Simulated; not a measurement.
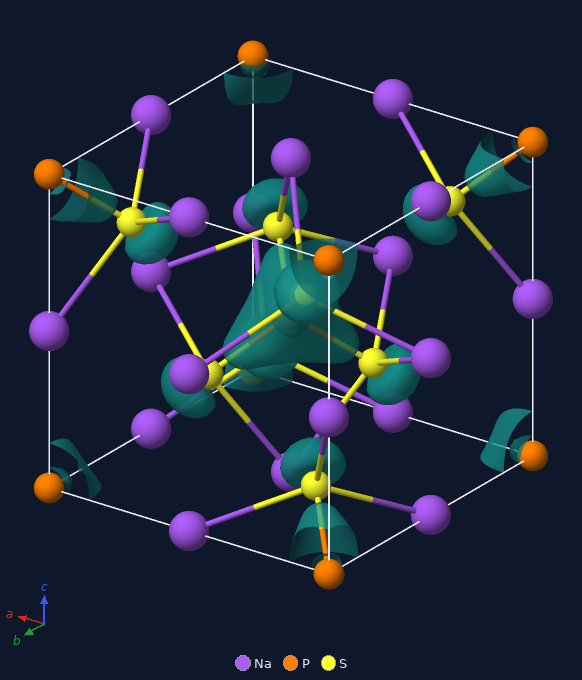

*Na$_{3}$PS$_{4}$. Density of the Kohn–Sham states from −5.1 to −4.1 eV about the valence-band maximum (a separate group of bands), scaled to one electron a cell: teal surface at 0.03 1/Å³, in the conventional cell seen at an oblique angle.*

Space group I-43m; not relaxed (largest force 0.3 eV/Å). The cell comes from a database of computed structures, not from a measurement.

Method: DFT PBE, scalar-relativistic, plane waves, PAW.

Core electrons are frozen (PAW), so the fields are smoothed inside the atomic spheres.

Input

```
crystal:
  lattice:
    - [-3.47333428, 3.47333428, 3.47333428]
    - [3.47333428, -3.47333428, 3.47333428]
    - [3.47333428, 3.47333428, -3.47333428]
  atoms:
    - { symbol: Na, position: [0.0, 0.5, 0.5] }
    - { symbol: Na, position: [0.5, 0.5, 0.0] }
    - { symbol: Na, position: [0.5, 0.0, 0.5] }
    - { symbol: P, position: [0.0, 0.0, 0.0] }
    - { symbol: S, position: [0.34167049, 0.0, 0.0] }
    - { symbol: S, position: [0.65832951, 0.65832951, 0.65832951] }
    - { symbol: S, position: [0.0, 0.0, 0.34167049] }
    - { symbol: S, position: [0.0, 0.34167049, 0.0] }
basis:
  ecutwfc: 420
  fft_grid_basis: typed
kpoints:
  mp_grid: { grid: [6, 6, 6] }
hamiltonian:
  xc: pbe
  pseudopotentials: { kind: paw }
scf:
  occupations: { method: gaussian, width: 0.05 }
  n_extra_bands: 8
output:
  forces: true
  stress: false
  eigenvalues: true
  bader: false
  write_density: false
  volumetric_format: npy
  band_densities:
    - { e_range: [-1.75, -1.14] }
    - { e_range: [1.14, 1.75] }
    - { e_range: [-4.41, -3.31] }
    - { e_range: [-3.31, -2.23] }
    - { e_range: [-4.42, -1.12] }
    - { e_range: [-6.23, -5.23] }
    - { e_range: [-9.15, -8.45] }
  dos:
    e_range: [-30, 8]
    de: 0.02
    method: { smearing: { sigma: 0.03, scheme: gaussian } }
    projected: { site_lists: { Na: [Na], P: [P], S: [S] } }
checkpoint:
  read: start.run
  write: ck
  compress: false
  write_wavefunctions: false
  write_every: 100000
```

Run with:

```sh
dft run input.yaml --threads 2 --pin off --max-ram 4096MiB --backend cpu --events-out ev --progress --plain --runs-dir out
```

The picture shows the conventional cell (a = 6.95 Å, b = 6.95 Å, c = 6.95 Å, α = 90.00°, β = 90.00°, γ = 90.00°).

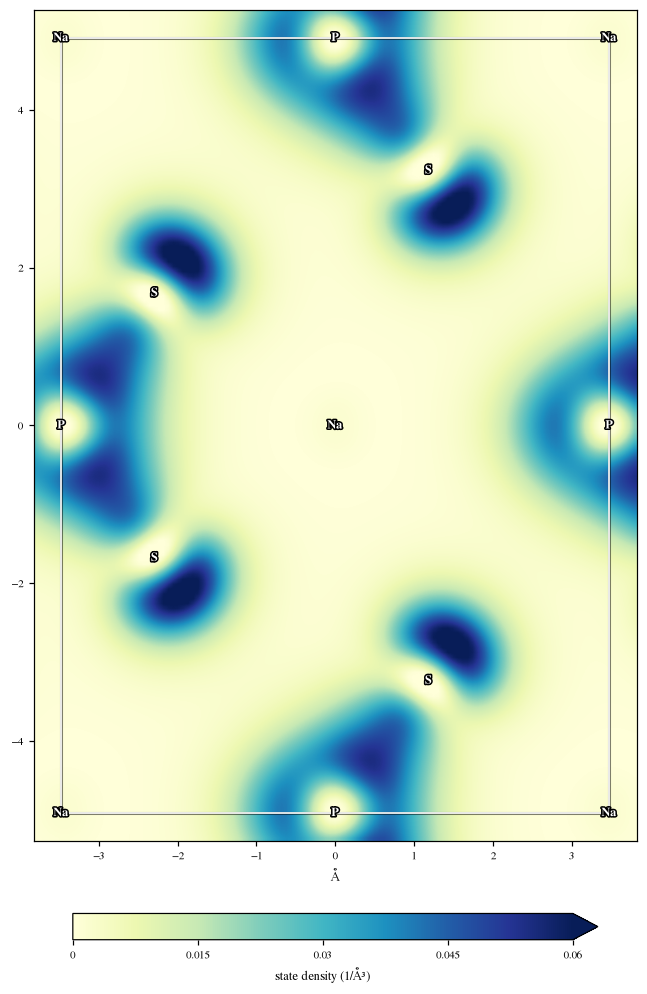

Also shown: a map on the (101) plane of the conventional cell.

Describe these states.

Answer. Löwdin projections on the PAW files' atomic orbitals give S 3p (60 %), P 3p (30 %) and S 3s (10 %). In space (atomic cells sized by Bader volumes) the density divides as S about 85 %, P about 15 % and Na little. The group holds 6 electrons when full, in the cell of the calculation (8 atoms).

Of two timed runs behind this (inputs of 8 atoms), the shorter took 8.5 s of wall time and the longer 62 s, on 2 threads of Arm Neoverse N1. The hosts were shared with other jobs. The program was a development build.
